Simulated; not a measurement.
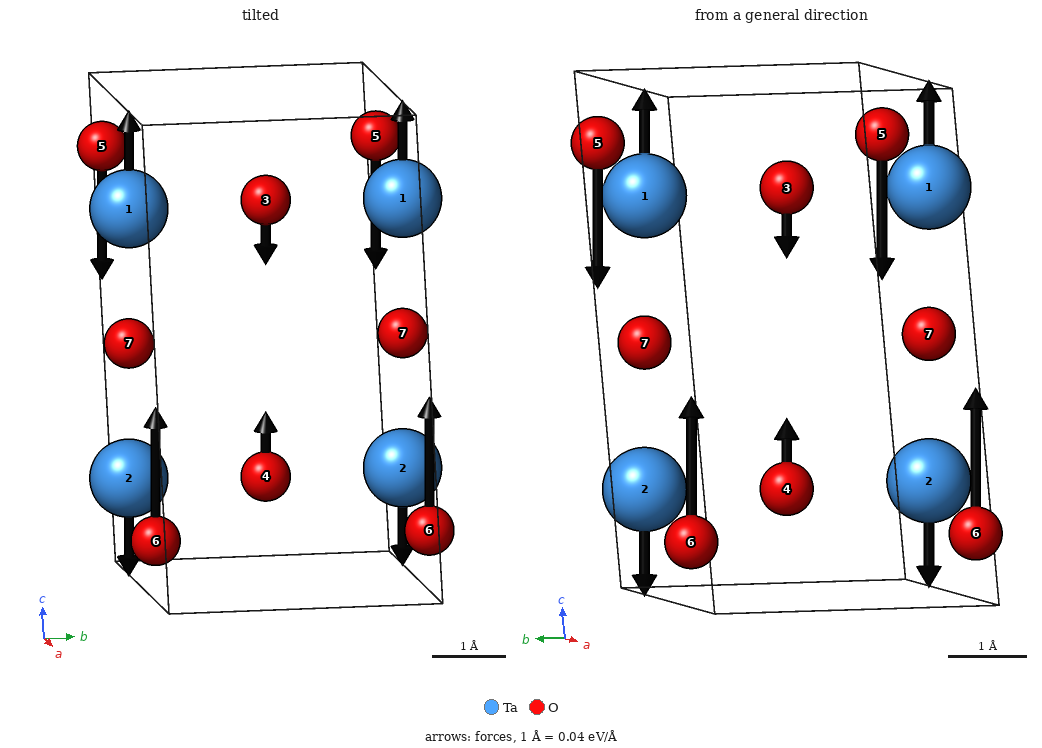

Structure drawing (spheres-only), viewed slightly off an axis and from a general direction. The simulation cell is drawn as a box. The arrows are the computed forces on the atoms.

System: Ta2O5. Run with DFT, PBE, plane waves, PAW and these settings: a cutoff energy of 420 eV, Brillouin-zone sampling on an 8×6×8 mesh, Fermi-Dirac smearing of 0.02 eV, no spin polarisation.

### Do the forces show a relaxed structure?

No. The atoms still feel forces of up to about 0.063 eV/Å, above a usual threshold of 0.01 to 0.03 eV/Å.

### Which atom is pushed hardest?

O5 and O6, about 0.063 eV/Å.

Origin of the cell: a structure listed in the Materials Project. Earlier steps of the study, as a rule a relaxation of our own, may have changed the cell and positions, so they can lie some per cent off the listed ones. An electronic-structure calculation with the program was run on it.

Cost: the PBE band structure behind this (7 atoms in its input) needed 11 s (wall time) on 4 threads of Arm Neoverse V1, with a peak memory of 0.59 GiB. The host was shared, and the program was a development build.
